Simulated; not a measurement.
**InRh: elastic-constant calculation**

The run: elastic-constant calculation of InRh (Pm-3m, 2 atoms in the cell). Method and program: DFT, PBEsol, PAW with the program's default frozen-core files, scalar-relativistic; elastic constants from stresses of strained cells, no spin polarisation.

The structure derives from an entry of the Crystallography Open Database. It belongs to a series of runs on one base structure; here: under 1 GPa. Figures and captions count atoms from 1; the log counts them from 0 in places.

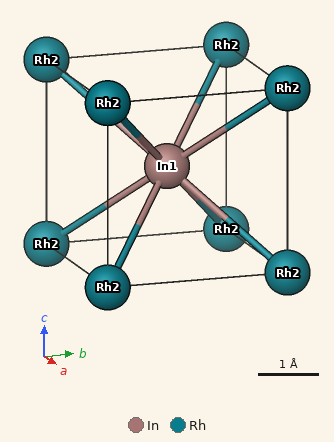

Figure 1. The structure as given in the input (ball-and-stick view of the cell of the calculation, seen slightly off an axis; atoms are numbered from 1 in the order of the input).

**The input**
```yaml
crystal:
  lattice:
    - [3.18346469919, 0.0, 0.0]
    - [0.0, 3.18346469919, 0.0]
    - [0.0, 0.0, 3.18346469919]
  atoms:
    - { symbol: In, position: [0.5, 0.5, 0.5] }
    - { symbol: Rh, position: [0.0, 0.0, 0.0] }
kpoints:
  mp_grid: { grid: [16, 16, 16] }
scf:
  occupations: { method: fermi_dirac, width: 0.08 }
hamiltonian:
  xc: pbesol
  pseudopotentials: { kind: paw }
elastic:
  mode: relaxed_ion
  stencil: two_point
  amplitude: 0.005
```

Launch command:
```bash
dft run input.yaml --threads 1 --pin off --max-ram 3072MiB --backend cpu --events-out ev --progress --plain --runs-dir out
```

**The program's output**
```
Engine: dft, aarch64-unknown-linux-gnu
Pseudopotentials: kind: paw
Pseudopotential: In, paw, valence charge 13, recommended cutoff 420 eV (normal), In.paw
Pseudopotential: Rh, paw, valence charge 17, recommended cutoff 420 eV (normal), Rh.paw
Functional definition: PBEsol
  exchange = pbesol_x
  correlation = pbesol_c
Crystal: 2 atoms, lattice volume = 32.263 Å³
Basis set: ecut = 420 eV, 619 PW (Γ), exchange–correlation on 48×48×48 points (8 copies of the dense FFT grid, shifted against one another)
Bands: 19, of which v1, the nominal top of the filled ones, is band 15 counted from 1 (14 counted from 0)
Symmetry: 48 space group operations
Space group: Pm-3m (ITA 221), of the structure as read, at distance tolerance 3.2e-5 Å
k-points: 165 of 4096
Non-local potential: In, projectors of the file, l = 0: 2, l = 1: 2, l = 2: 2, l = 3: 2
Non-local potential: Rh, projectors of the file, l = 0: 3, l = 1: 2, l = 2: 2, l = 3: 1
PAW form: soft (Blöchl's): semilocal exchange-correlation on the pseudo side does not see the compensation charge
PAW frozen core: In, regenerated for the run's functional, and the local potential with it (the file was generated under x = pbe(κ = 0.804, μ = 0.2195149727645171), c = pbe(β = 0.06672455060314922))
PAW frozen core: Rh, regenerated for the run's functional, and the local potential with it (the file was generated under x = pbe(κ = 0.804, μ = 0.2195149727645171), c = pbe(β = 0.06672455060314922))
PAW one-centre angular grid: In, 590 points (default); XC on 64 Gauss nodes
PAW one-centre angular grid: Rh, 590 points (default); XC on 64 Gauss nodes
Initial density: superposition of atomic densities (neutral atoms: chi_scale 0, normalization atom), corrected by the library's trained network
Initial wavefunctions: pseudopotential atomic-orbital guess
Functional: x = pbesol(κ = 0.804, μ = 0.12345679012345678), c = pbesol(β = 0.046)
SCF iter   1: F=—  HF=-11865.038354 eV  |F-HF|=—  |Δ(HF+E_count)|=         —  Δρ=1.13e-2  dr2=4.94e-2  ethr=1.77e-3  ⟨swp⟩=5.7  Hψ=13566  notcnv=0
preconditioner: auto → none  [metal: Δε(μ)=0.002 eV  Ē_g=13.719 eV  σ=0.080 eV  W_gap=0.01  n_scr=6 (ndim 8)  ℏωp=30.7 eV  f_vac=0.000  D(μ)=1.11/eV (n_scr^D=6)  sad-step TF]
SCF iter   2: F=—  HF=-11865.032112 eV  |F-HF|=—  |Δ(HF+E_count)|=   6.24e-3  Δρ=6.43e-3  dr2=1.87e-2  ethr=1.65e-4  ⟨swp⟩=1.0  Hψ=4457  notcnv=0
SCF iter   3: F=—  HF=-11865.028434 eV  |F-HF|=—  |Δ(HF+E_count)|=   3.68e-3  Δρ=1.27e-3  dr2=3.36e-4  ethr=6.23e-5  ⟨swp⟩=2.0  Hψ=3750  notcnv=0
SCF iter   4: F=—  HF=-11865.028297 eV  |F-HF|=—  |Δ(HF+E_count)|=   1.37e-4  Δρ=2.42e-4  dr2=1.79e-5  ethr=1.12e-6  ⟨swp⟩=2.0  Hψ=4269  notcnv=0
SCF iter   5: F=—  HF=-11865.028290 eV  |F-HF|=—  |Δ(HF+E_count)|=   7.06e-6  Δρ=5.72e-5  dr2=4.81e-7  ethr=5.98e-8  ⟨swp⟩=2.3  Hψ=5211  notcnv=0
SCF iter   6: F=—  HF=-11865.028289 eV  |F-HF|=—  |Δ(HF+E_count)|=   1.37e-7  Δρ=6.98e-6  dr2=6.35e-9  ethr=1.60e-9  ⟨swp⟩=2.4  Hψ=5573  notcnv=0
SCF iter   7: F=—  HF=-11865.028289 eV  |F-HF|=—  |Δ(HF+E_count)|=  3.35e-10  Δρ=4.79e-7  dr2=4.36e-11  ethr=2.12e-11  ⟨swp⟩=2.5  Hψ=5789  notcnv=0
SCF iter   8: F=—  HF=-11865.028289 eV  |F-HF|=—  |Δ(HF+E_count)|=  3.64e-12  Δρ=5.61e-8  dr2=1.94e-13  ethr=1.45e-13 (applied; sched 1.00e-12)  ⟨swp⟩=2.3  Hψ=5272  notcnv=0
SCF iter   9: F=-11865.028289 eV  HF=-11865.028289 eV  |F-HF|=1.82e-12  |Δ(HF+E_count)|=  1.82e-12  Δρ=1.06e-8  dr2=6.73e-15  ethr=1.00e-12  ⟨swp⟩=4.0  Hψ=9885  notcnv=0
SCF 1 converged in 9 iterations: F = -11865.028289 eV  dr2 = 6.73e-15
  greatest PAW one-centre occupation: 1.000 electrons in one spin orbital (limit 2), on the Rh atom at site 1 (counted from 0), in its partial waves of l = 0
Crystal: 2 atoms, lattice volume = 32.101 Å³
Symmetry: 16 space group operations
k-points: 405 of 4096
Initial density: handed on by an earlier stage of this run
Initial wavefunctions: those handed on with the density
iter 1 solved again at ethr=8.51e-7 eV; its pass at ethr=3.10e-3 eV (dr2=2.55e-4 eV) is discarded
SCF iter   1: F=—  HF=-11865.026893 eV  |F-HF|=—  |Δ(HF+E_count)|=         —  Δρ=1.01e-3  dr2=1.41e-4  ethr=8.51e-7  ⟨swp⟩=2.1  Hψ=41835  notcnv=0
preconditioner: auto → none  [metal: Δε(μ)=0.005 eV  Ē_g=13.777 eV  σ=0.080 eV  W_gap=0.02  n_scr=6 (ndim 8)  ℏωp=30.7 eV  f_vac=0.000  D(μ)=1.11/eV (n_scr^D=6)]
SCF iter   2: F=—  HF=-11865.026866 eV  |F-HF|=—  |Δ(HF+E_count)|=   2.64e-5  Δρ=3.68e-4  dr2=1.18e-5  ethr=4.71e-7  ⟨swp⟩=2.1  Hψ=9763  notcnv=0
SCF iter   3: F=—  HF=-11865.026853 eV  |F-HF|=—  |Δ(HF+E_count)|=   1.33e-5  Δρ=8.21e-5  dr2=7.31e-7  ethr=3.94e-8  ⟨swp⟩=1.6  Hψ=9603  notcnv=0
SCF iter   4: F=—  HF=-11865.026855 eV  |F-HF|=—  |Δ(HF+E_count)|=   2.44e-6  Δρ=1.21e-5  dr2=1.68e-8  ethr=2.44e-9  ⟨swp⟩=2.5  Hψ=13108  notcnv=0
SCF iter   5: F=—  HF=-11865.026855 eV  |F-HF|=—  |Δ(HF+E_count)|=   2.86e-9  Δρ=2.40e-6  dr2=7.99e-10  ethr=5.61e-11  ⟨swp⟩=2.1  Hψ=11274  notcnv=0
SCF iter   6: F=—  HF=-11865.026855 eV  |F-HF|=—  |Δ(HF+E_count)|=  8.00e-11  Δρ=5.48e-7  dr2=2.33e-11  ethr=2.66e-12  ⟨swp⟩=2.6  Hψ=12872  notcnv=0
SCF iter   7: F=—  HF=-11865.026855 eV  |F-HF|=—  |Δ(HF+E_count)|=  7.28e-12  Δρ=1.03e-7  dr2=1.09e-12  ethr=7.78e-14 (applied; sched 1.00e-12)  ⟨swp⟩=2.4  Hψ=12757  notcnv=0
SCF iter   8: F=-11865.026855 eV  HF=-11865.026855 eV  |F-HF|=3.64e-12  |Δ(HF+E_count)|=  3.64e-12  Δρ=1.34e-8  dr2=2.76e-14  ethr=1.00e-12  ⟨swp⟩=4.1  Hψ=27302  notcnv=0
SCF 2 converged in 8 iterations: F = -11865.026855 eV  dr2 = 2.76e-14
Crystal: 2 atoms, lattice volume = 32.424 Å³
iter 1 solved again at ethr=2.13e-9 eV; its pass at ethr=3.10e-3 eV (dr2=6.39e-7 eV) is discarded
SCF iter   1: F=—  HF=-11865.028870 eV  |F-HF|=—  |Δ(HF+E_count)|=         —  Δρ=1.12e-4  dr2=6.36e-7  ethr=2.13e-9  ⟨swp⟩=2.3  Hψ=40419  notcnv=0
preconditioner: auto → none  [metal: Δε(μ)=0.001 eV  Ē_g=13.699 eV  σ=0.080 eV  W_gap=0.00  n_scr=6 (ndim 8)  ℏωp=30.6 eV  f_vac=0.000  D(μ)=1.12/eV (n_scr^D=6)]
SCF iter   2: F=—  HF=-11865.028865 eV  |F-HF|=—  |Δ(HF+E_count)|=   4.87e-6  Δρ=4.73e-5  dr2=2.81e-8  ethr=2.12e-9  ⟨swp⟩=2.6  Hψ=13329  notcnv=0
SCF iter   3: F=—  HF=-11865.028865 eV  |F-HF|=—  |Δ(HF+E_count)|=   2.36e-7  Δρ=1.68e-5  dr2=2.51e-9  ethr=9.37e-11  ⟨swp⟩=1.0  Hψ=7698  notcnv=0
SCF iter   4: F=—  HF=-11865.028865 eV  |F-HF|=—  |Δ(HF+E_count)|=   3.57e-8  Δρ=6.29e-7  dr2=9.93e-12  ethr=8.35e-12  ⟨swp⟩=1.0  Hψ=7698  notcnv=0
SCF iter   5: F=—  HF=-11865.028865 eV  |F-HF|=—  |Δ(HF+E_count)|=  5.09e-11  Δρ=7.74e-8  dr2=5.66e-13  ethr=3.31e-14 (applied; sched 1.00e-12)  ⟨swp⟩=2.0  Hψ=12728  notcnv=0
SCF iter   6: F=-11865.028865 eV  HF=-11865.028865 eV  |F-HF|=0.00e0  |Δ(HF+E_count)|=    0.00e0  Δρ=1.78e-8  dr2=2.71e-14  ethr=1.00e-12  ⟨swp⟩=4.0  Hψ=25984  notcnv=0
SCF 3 converged in 6 iterations: F = -11865.028865 eV  dr2 = 2.71e-14
Crystal: 2 atoms, lattice volume = 32.262 Å³
Symmetry: 8 space group operations
k-points: 657 of 4096
iter 1 solved again at ethr=9.63e-8 eV; its pass at ethr=3.10e-3 eV (dr2=2.89e-5 eV) is discarded
SCF iter   1: F=—  HF=-11865.028062 eV  |F-HF|=—  |Δ(HF+E_count)|=         —  Δρ=3.96e-4  dr2=1.21e-5  ethr=9.63e-8  ⟨swp⟩=3.3  Hψ=73494  notcnv=0
preconditioner: auto → none  [metal: Δε(μ)=0.003 eV  Ē_g=13.740 eV  σ=0.080 eV  W_gap=0.01  n_scr=6 (ndim 8)  ℏωp=30.7 eV  f_vac=0.000  D(μ)=1.13/eV (n_scr^D=6)]
SCF iter   2: F=—  HF=-11865.028055 eV  |F-HF|=—  |Δ(HF+E_count)|=   6.85e-6  Δρ=1.78e-4  dr2=2.25e-6  ethr=4.05e-8  ⟨swp⟩=1.0  Hψ=12483  notcnv=0
SCF iter   3: F=—  HF=-11865.028054 eV  |F-HF|=—  |Δ(HF+E_count)|=   1.11e-6  Δρ=1.05e-5  dr2=5.63e-9  ethr=7.51e-9  ⟨swp⟩=1.9  Hψ=21335  notcnv=0
SCF iter   4: F=—  HF=-11865.028054 eV  |F-HF|=—  |Δ(HF+E_count)|=   2.12e-9  Δρ=1.28e-6  dr2=3.97e-10  ethr=1.88e-11  ⟨swp⟩=2.6  Hψ=22141  notcnv=0
SCF iter   5: F=—  HF=-11865.028054 eV  |F-HF|=—  |Δ(HF+E_count)|=  1.15e-10  Δρ=2.13e-7  dr2=5.70e-12  ethr=1.32e-12  ⟨swp⟩=2.2  Hψ=19142  notcnv=0
SCF iter   6: F=—  HF=-11865.028054 eV  |F-HF|=—  |Δ(HF+E_count)|=  5.46e-12  Δρ=4.79e-8  dr2=2.04e-13  ethr=1.90e-14 (applied; sched 1.00e-12)  ⟨swp⟩=2.1  Hψ=17392  notcnv=0
SCF iter   7: F=-11865.028054 eV  HF=-11865.028054 eV  |F-HF|=3.64e-12  |Δ(HF+E_count)|=    0.00e0  Δρ=1.16e-8  dr2=2.38e-14  ethr=1.00e-12  ⟨swp⟩=4.0  Hψ=39855  notcnv=0
SCF 4 converged in 7 iterations: F = -11865.028054 eV  dr2 = 2.38e-14
iter 1 solved again at ethr=1.76e-10 eV; its pass at ethr=3.10e-3 eV (dr2=5.27e-8 eV) is discarded
SCF iter   1: F=—  HF=-11865.028059 eV  |F-HF|=—  |Δ(HF+E_count)|=         —  Δρ=8.27e-5  dr2=5.21e-8  ethr=1.76e-10  ⟨swp⟩=2.8  Hψ=68256  notcnv=0
SCF iter   2: F=—  HF=-11865.028054 eV  |F-HF|=—  |Δ(HF+E_count)|=   5.05e-6  Δρ=4.13e-5  dr2=1.21e-8  ethr=1.74e-10  ⟨swp⟩=1.0  Hψ=12483  notcnv=0
SCF iter   3: F=—  HF=-11865.028054 eV  |F-HF|=—  |Δ(HF+E_count)|=   1.87e-7  Δρ=1.94e-6  dr2=2.28e-10  ethr=4.03e-11  ⟨swp⟩=1.0  Hψ=12483  notcnv=0
SCF iter   4: F=—  HF=-11865.028054 eV  |F-HF|=—  |Δ(HF+E_count)|=  2.53e-10  Δρ=8.89e-8  dr2=4.27e-13  ethr=7.60e-13 (applied; sched 1.00e-12)  ⟨swp⟩=2.1  Hψ=21102  notcnv=0
SCF iter   5: F=-11865.028054 eV  HF=-11865.028054 eV  |F-HF|=0.00e0  |Δ(HF+E_count)|=  3.64e-12  Δρ=2.25e-8  dr2=4.14e-14  ethr=1.00e-12  ⟨swp⟩=4.0  Hψ=44949  notcnv=0
SCF 5 converged in 5 iterations: F = -11865.028054 eV  dr2 = 4.14e-14
SCF converged after 9 iterations
Free energy (F): -11865.028289 eV
Harris-Foulkes:  -11865.028289 eV  (|F-HF|=1.82e-12)
Internal energy: -11865.005269 eV  (E = F + TS)
E sigma→0 (E₀):  -11865.016779 eV
Entropy (-TS):   -0.023020 eV (-11.510 meV/atom)
Fermi energy:    18.307314 eV
--- Per-component energies (eV) ---
  E_band       = -70.080025
  E_kinetic    = 823.604307
  E_local      = -2597.843420  (includes V_loc(G=0)·N_el)
  E_nonlocal   = 728.434719
  E_hartree    = 967.824648
  E_xc         = -435.529211
  E_vxc        = -379.910667  (∫ρ·V_xc dr)
  E_paw        = -7611.411795  (= ΣΔE_a)
  E_vpaw       = -580.015118  (= ΣTr[D̂ρ^β])
  E_aug_tail   = 0.000856  (compensation charges beyond the density's cutoff)
  E_ewald      = -3740.597477
  E_core_change = 0.512102  (= ΣΔE_core)
  E_smearing   = -0.023020  (= −TS)
  E_closure    = 0.000000  (closes the sum)
  Σ components = -11865.028289   (vs F -11865.028289, Δ=0.00e0)
--- Forces (eV/Å), atoms counted from 1 ---
  atom   1  In     0.00000000     0.00000000     0.00000000
  atom   2  Rh    -0.00000000     0.00000000    -0.00000000
  max |Σ_I F_I| component: 8.15e-30 eV/Å
--- Stress (GPa, compression-positive) ---
        0.984565       0.000000      -0.000000
        0.000000       0.984565       0.000000
        0.000000       0.000000       0.984565
  P = ⅓ Tr σ = 0.9846 GPa (9.846 kbar)
--- Band table (eV; the first three rows and the last of 165) ---
  k-point 0: bands = ["-59.8246", "-27.7662", "-27.7662", "-27.7662", "3.3514", "3.3514", "3.8779", "3.8779", "3.8779", "7.7207", "14.8589", "14.8589", "17.0721", "17.0721", "17.0721", "22.8950", "22.8950", "22.8950", "29.4336"]
  k-point 1: bands = ["-59.8244", "-27.7689", "-27.7660", "-27.7660", "3.3547", "3.3686", "3.8731", "3.8731", "3.8797", "7.7885", "14.8581", "14.8695", "16.9955", "16.9955", "17.0674", "22.4818", "23.0545", "23.0545", "29.6210"]
  k-point 2: bands = ["-59.8240", "-27.7768", "-27.7655", "-27.7655", "3.3640", "3.4176", "3.8593", "3.8593", "3.8846", "7.9914", "14.8557", "14.8863", "16.7927", "16.7927", "17.0540", "21.5241", "23.5057", "23.5057", "29.6935"]
  k-point 164: bands = ["-59.8128", "-27.8237", "-27.8237", "-27.8237", "3.5450", "3.5450", "3.5450", "4.1589", "4.1589", "13.4349", "13.4349", "13.4349", "17.8448", "17.8448", "18.6239", "22.6148", "22.6148", "22.6148", "24.0581"]
--- Elastic constants: 2 strain directions × 2 members + reference (group order 48) ---
  dense FFT box of the reference and of every strained cell: 24×24×24
  strains applied: 11, 23; error gains: componentwise 1.00 (the most a stress slope's error grows in a printed constant), spectral 1.73 (1 for all six strains in a standard setting)
  C = ∂σ_k/∂η_j (tension-positive GPa; Voigt order 11 22 33 23 13 12):
       169.910    183.959    183.959     -0.000     -0.000     -0.000
       183.959    169.910    183.959     -0.000     -0.000     -0.000
       183.959    183.959    169.910     -0.000     -0.000     -0.000
         0.000      0.000     -0.000     92.558      0.000     -0.000
         0.000      0.000     -0.000      0.000     92.558      0.000
         0.000      0.000     -0.000      0.000      0.000     92.558
  reference stress σ⁰ (GPa):     -0.985     -0.985     -0.985     -0.000      0.000     -0.000
  C* (energy form; C + prestress term) asymmetry max|C*_kj − C*_jk| = 9.264e-17 GPa — a small one proves nothing (zero by symmetry where the batch's group is 432, −43m or m−3m); a large one is finite-difference/SCF noise where every solve meets its electron count
  moduli (Voigt/Reuss/Hill, GPa): K = 179.28/179.28/179.28   G = 52.73/-19.82/16.45   E = 47.90   ν = 0.455
  mechanically stable: NO (min eigenvalue of sym C = -14.05 GPa)
  strain η (Voigt 11):  stress-route row diagonal C_11 = 169.91 GPa, energy-path curvature d²(F+E_count+ΔE)/dδ²/Ω₀ = 169.49 GPa
         δ    σ_11 (GPa)             F (eV)   n_scf  n_hpsi   n_pw
    -5.000e-3      -1.8689      -11865.0268554       8  146114    647   relax 0 steps, max|allowed force component| 7.89e-31 eV/Å
     5.000e-3      -0.1698      -11865.0288654       6  115418    655   relax 0 steps, max|allowed force component| 1.74e-29 eV/Å
  strain η (Voigt 23):  stress-route row diagonal C_44 = 92.56 GPa, energy-path curvature d²(F+E_count+ΔE)/dδ²/Ω₀ = 93.03 GPa
         δ    σ_23 (GPa)             F (eV)   n_scf  n_hpsi   n_pw
    -5.000e-3      -0.4628      -11865.0280537       7  218148    651   relax 0 steps, max|allowed force component| 3.55e-30 eV/Å
     5.000e-3       0.4628      -11865.0280537       5  171595    651   relax 0 steps, max|allowed force component| 3.16e-30 eV/Å
```

**File elastic.tsv**
```
# convention: tension-positive GPa; Voigt order 11 22 33 23 13 12; engineering shear strains; stresses and constants hold the Pulay correction, whose part of sigma0, of c and of each member's stress the lines and columns named pulay_correction_..._gpa give (of
# sigma0_gpa = -9.8456546733e-1 -9.8456546733e-1 -9.8456546733e-1 -0.0000000000e0 9.2644447322e-17 -9.2644447322e-17
# pulay_correction_sigma0_gpa = -9.0753040870e-2 -9.0753040870e-2 -9.0753040870e-2 -0.0000000000e0 -0.0000000000e0 -0.0000000000e0
# c_energy_asymmetry_gpa = 9.2644447322e-17
# group_order = 48
# error_gain_componentwise = 1.0000000000e0	error_gain_spectral = 1.7320508076e0
# k_voigt_gpa = 1.7927592588e2	k_reuss_gpa = 1.7927592588e2	k_hill_gpa = 1.7927592588e2
# g_voigt_gpa = 5.2725074846e1	g_reuss_gpa = -1.9816687663e1	g_hill_gpa = 1.6454193591e1
# youngs_gpa = 4.7897222883e1	poisson = 4.5547159809e-1
# min_eigenvalue_gpa = -1.4048657933e1	stable = false
# k	c_k1_gpa	c_k2_gpa	c_k3_gpa	c_k4_gpa	c_k5_gpa	c_k6_gpa	c_energy_k1_gpa	c_energy_k2_gpa	c_energy_k3_gpa	c_energy_k4_gpa	c_energy_k5_gpa	c_energy_k6_gpa	pulay_correction_c_k1_gpa	pulay_correction_c_k2_gpa	pulay_correction_c_k3_gpa	pulay_correction_c_k4_gpa	pu
```

**Summary**

```json
{"quantity": "outcome", "value": "converged"}
{"quantity": "space group (tolerance 0.01 Å)", "value": "Pm-3m (221)"}
{"quantity": "electrons treated", "value": "30"}
{"quantity": "free energy", "value": "−11865.0283 eV"}
{"quantity": "Fermi energy", "value": "18.307 eV"}
{"quantity": "pressure", "value": "0.98 GPa"}
{"quantity": "largest force (length of the vector)", "value": "under 0.001 eV/Å"}
{"quantity": "hardware", "value": "1 thread of Arm Neoverse V2, 24 GiB of memory available, shared host"}
{"quantity": "wall time", "value": "69 s"}
{"quantity": "peak memory", "value": "0.61 GiB"}
```
